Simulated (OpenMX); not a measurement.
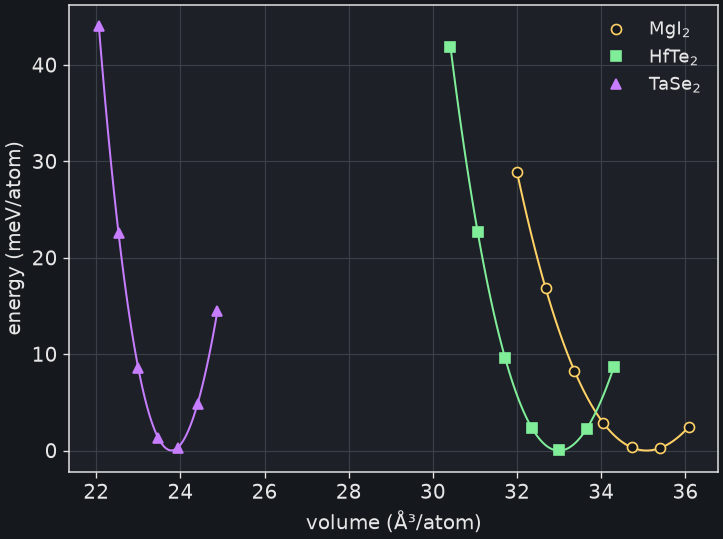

The plot gives the computed energy against volume, with one curve for each compound, for HfTe₂, MgI₂ and TaSe₂ (all in space group P-3m1 (No. 164)).

How it was computed, with OpenMX 3.8.5: DFT in numerical atomic orbitals with pseudopotentials, no spin polarisation; energies at scaled volumes of the given cell, shape and fractions fixed, counted from the fit's minimum, third-order Birch-Murnaghan fit. Level: PBE.

k mesh 9×9×5; occupations Fermi–Dirac; smearing width 0.05 eV; potentials OpenMX 2013 PBE set.

Give the values behind the plot as a table.

MgI₂:
```tsv
volume (Å³/atom)	energy (meV/atom)
32.00	28.88
32.68	16.83
33.36	8.28
34.04	2.90
34.72	0.34
35.40	0.26
36.08	2.47
```

HfTe₂:
```tsv
volume (Å³/atom)	energy (meV/atom)
30.42	41.86
31.06	22.69
31.71	9.61
32.36	2.30
33.00	0.04
33.65	2.24
34.30	8.69
```

TaSe₂:
```tsv
volume (Å³/atom)	energy (meV/atom)
22.06	44.06
22.53	22.52
23.00	8.51
23.47	1.33
23.94	0.31
24.41	4.85
24.88	14.43
```

Keep in mind: the atomic fractions, and in a volume scan the shape, are frozen while scaling, which makes layered, chain and framework solids too stiff.

Run times: 21 of the runs behind this (PBE single point; inputs of 3 atoms) needed 1.7 to 3.1 min of wall time each (median 2.2 min), on one thread of Arm Neoverse N1 or Arm Neoverse V1. Launch command of the longest: `openmx MgI2.dat -nt 1 > MgI2.std`. The hosts were shared with other jobs.
